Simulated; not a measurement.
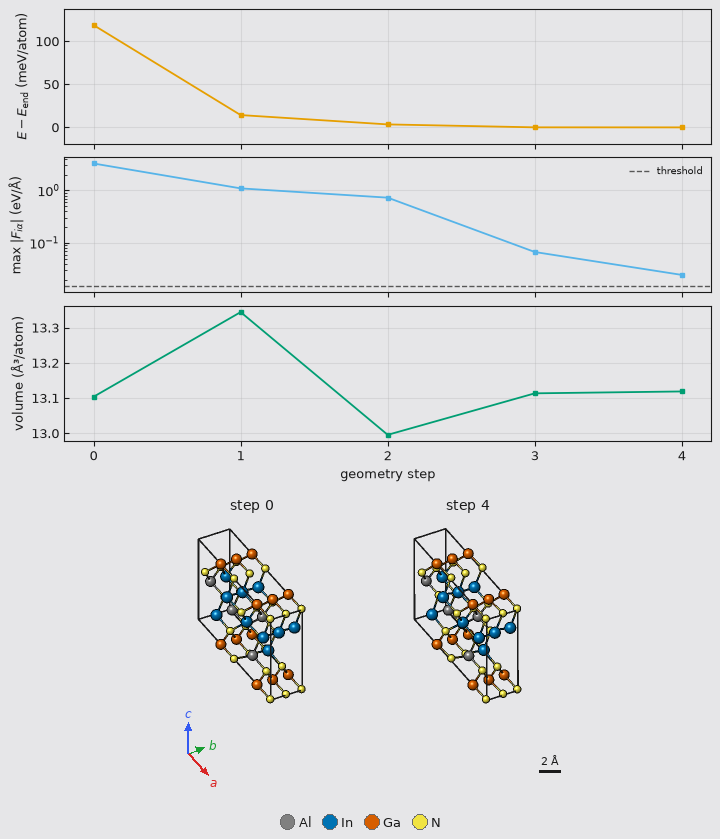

First and last geometry of a relaxation of crystalline AlIn2GaN4 (set up in Cm), with the history of the run. The picture is a ball-and-stick view of the conventional cell (2 times the calculation's cell) (origin shifted), seen slightly off an axis. Lengths and directions refer to the drawn axes.

Case: 4 of 6 Al sites taken by In, cell and atoms relaxed.

Level of theory: DFT r2SCAN, scalar-relativistic, plane waves, PAW. (plane-wave cutoff 500 eV; k-point mesh 8 × 8 × 8; occupations gaussian; smearing width 0.01 eV; no spin polarisation; cell and atoms relaxed; force threshold 0.015 eV/Å; at most 60 steps)

Read the history and describe the run.

The run was cut off at its time limit before it had confirmed the relaxation, so the last structure need not be the relaxed one. The largest move relative to the cell is that of an N atom, 0.23 Å along −a. Largest moves by element: N 0.23 Å, In 0.08 Å, Al 0.04 Å, Ga 0.03 Å. The volume changes by +0.1 %, with a 10.815 → 10.830 Å (+0.1 %), b 6.678 → 6.688 Å (+0.2 %), c 7.929 → 7.957 Å (+0.4 %), β 132.9° → 133.2°. Some distances before and after: Al–N 2.067 → 1.878 Å, Al–N 2.050 → 1.868 Å, Al–N 2.053 → 1.906 Å, Al–N 2.067 → 1.925 Å. Bond angles that change, for instance: N–In–N 108.8° → 117.6°, N–In–N 110.1° → 118.2°, N–In–N 108.8° → 101.4°. The space group stays Cm (No. 8). After 4 geometry steps the energy has fallen by 119 meV per atom. Largest force component: 3.3 eV/Å at the start, 0.025 eV/Å at the end. The pressure goes from 3.79 to −0.03 GPa.

The r2SCAN cell relaxation behind this (16 atoms in its input) was stopped at its time limit after 16 min of wall time on 2 threads of virtual AMD Turin (Zen 5), with a peak memory of 2.6 GiB. Command: `dft run input.yaml --threads 2 --pin off --max-ram 5120MiB --backend cpu --events-out ev --progress --plain --runs-dir out`. The host was shared, and the program was a development build.
